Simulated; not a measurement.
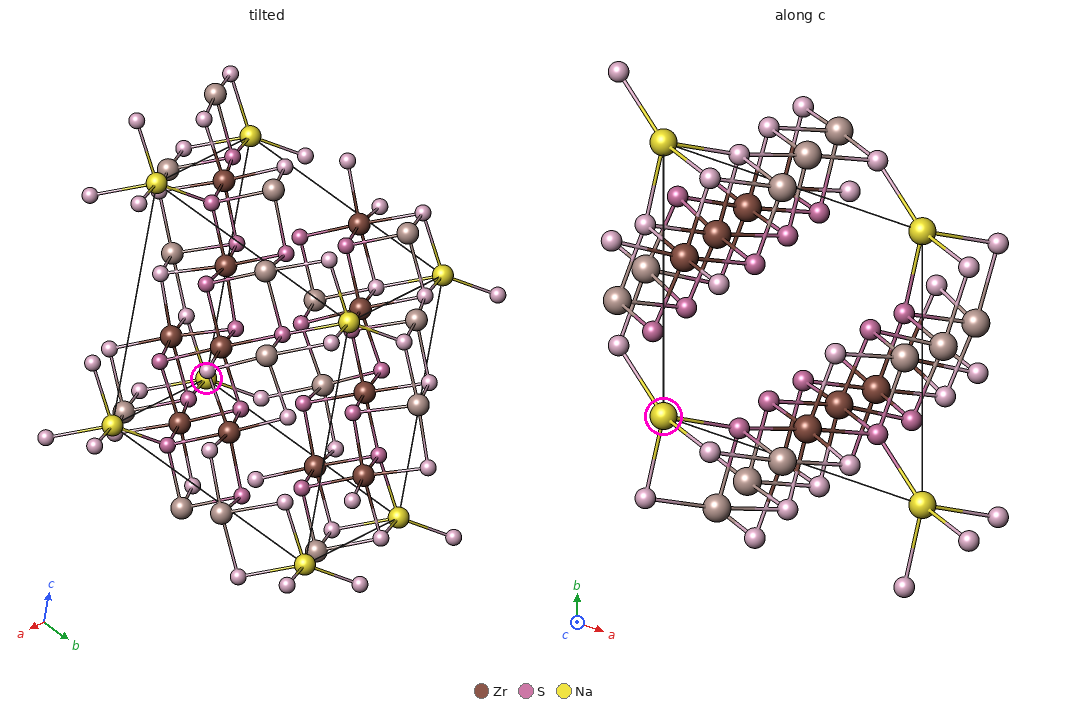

This ball-and-stick model is shown slightly off an axis and along the c axis. The wireframe shows the simulation cell. Bonded atoms from the next cells complete the picture, in fainter colours.

The cell is given by a = 9.30 Å, b = 9.30 Å, c = 9.75 Å, α = 116.71°, β = 116.71°, γ = 93.27°.

The composition is NaZr8S16.

**What are the neighbours of Zr?**

Six S in a distorted octahedral arrangement at about 2.5 to 2.6 Å. Some metal-metal contacts may not be counted.

**Describe the connectivity.**

With all bonds counted the structure is a three-dimensional framework. Leaving out the bonds to Na, what remains is ZrS2 layers parallel to (1-10).

It goes back to a structure listed in the Materials Project, repeated into a supercell with a point defect put in. Later steps of the study changed the cell or its atoms. The atoms were relaxed in a fixed cell with DFT PBE, scalar-relativistic, plane waves, PAW.

Run time: the PBE relaxation behind this (25 atoms in its input) took 1.7 min on 4 threads of Arm Neoverse V1, with a peak memory of 1.7 GiB. The host was shared, so the time is rough. The program was a development build.
